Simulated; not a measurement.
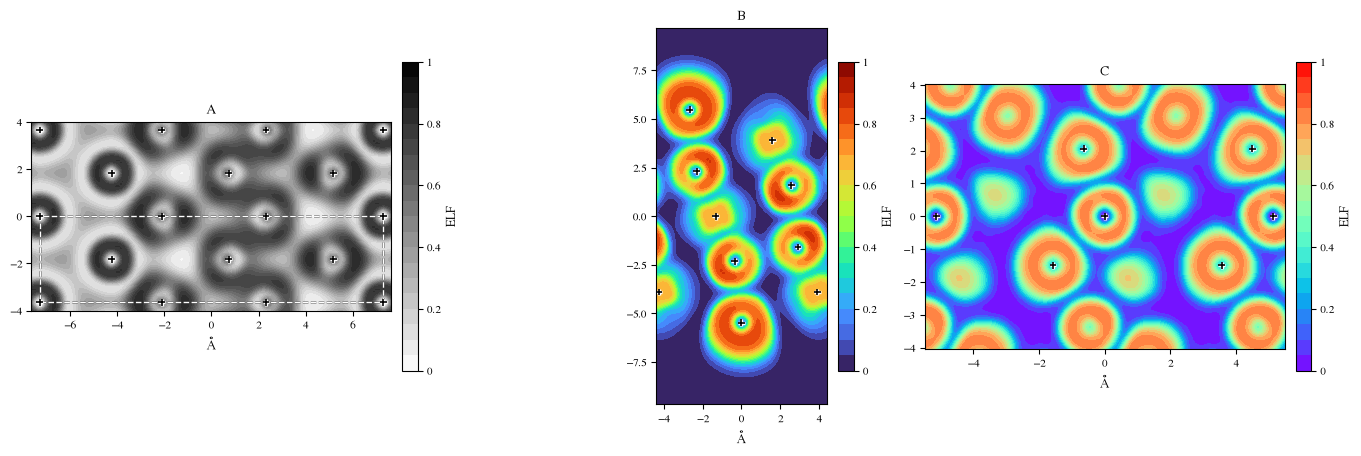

The ELF of 3 systems, each on a plane through atoms (crosses mark nuclei in the plane).

Method: DFT PBEsol, scalar-relativistic, plane waves, PAW.

System 1: ZrO2, the (011) plane of the conventional cell. Space group P2₁/c; a cell that goes back to a database of computed crystals (as listed there, or changed since), not necessarily the ambient phase.

```cif
data_structure
_symmetry_space_group_name_H-M 'P 1'
_symmetry_Int_Tables_number 1
_cell_length_a 5.1282
_cell_length_b 5.2113
_cell_length_c 5.2954
_cell_angle_alpha 90.000
_cell_angle_beta 99.616
_cell_angle_gamma 90.000
_cell_volume 139.53
loop_
_atom_site_label
_atom_site_type_symbol
_atom_site_fract_x
_atom_site_fract_y
_atom_site_fract_z
_atom_site_occupancy
Zr1 Zr 0.72281 0.95676 0.79061 1
Zr2 Zr 0.72281 0.54324 0.29061 1
Zr3 Zr 0.27719 0.45676 0.70939 1
Zr4 Zr 0.27719 0.04324 0.20939 1
O1 O 0.07003 0.16343 0.84124 1
O2 O 0.07003 0.33657 0.34124 1
O3 O 0.55139 0.25773 0.02034 1
O4 O 0.44861 0.75773 0.47966 1
O5 O 0.55139 0.24227 0.52034 1
O6 O 0.44861 0.74227 0.97966 1
O7 O 0.92997 0.66343 0.65876 1
O8 O 0.92997 0.83657 0.15876 1
```

System 2: Pt5Se12 (slab), the (100) plane of the calculation cell, a cut from vacuum to vacuum. Not relaxed (largest force 1.0 eV/Å).

System 3: ZrSi2, the (100) plane of the conventional cell. Space group Cmcm.

```
Zr Si
1.0
     3.67426    0.00000    0.00000
     0.00000   14.56589    0.00000
     0.00000    0.00000    3.65677
Zr Si
4 8
Direct
  0.50000 0.39528 0.75000
  0.00000 0.89528 0.75000
  0.00000 0.10472 0.25000
  0.50000 0.60472 0.25000
  0.50000 0.05396 0.75000
  0.00000 0.55396 0.75000
  0.00000 0.44604 0.25000
  0.50000 0.94604 0.25000
  0.00000 0.25023 0.75000
  0.50000 0.75023 0.75000
  0.50000 0.24977 0.25000
  0.00000 0.74977 0.25000
```

> Which map belongs to which system?

Panel A is system 3, ZrSi2: the plane holds Zr and Si. Si–Si (2.41 Å): the ELF peaks at about 0.75 between the atoms. Panel B is system 2, Pt5Se12: the plane holds Se and Pt. Pt–Se (2.51 Å): the ELF is about 0.45 at the midpoint. Panel C is system 1, ZrO2: the plane holds Zr and O. Zr–O (2.15 Å): the ELF peaks at about 0.85 in the valence shell of O, 0.6 Å from its nucleus, and drops to about 0.20 between the two atoms: no shared electron pair shows on this line.

Wall-clock times: PBEsol single point (2 runs, 6 to 17 atoms), 17 s to 1.9 min each on 2 to 4 threads of Arm Neoverse V1; PBEsol cell relaxation (12 atoms), 1.9 min on 4 threads of Arm Neoverse V2. Launch command of the longest: `dft run input.yaml --threads 4 --pin off --max-ram 10240MiB --backend cpu --events-out ev --progress --plain --runs-dir out`. The times give a sense of scale, and aren't a controlled comparison. The hosts were shared, so the times are rough. The program was a development build.
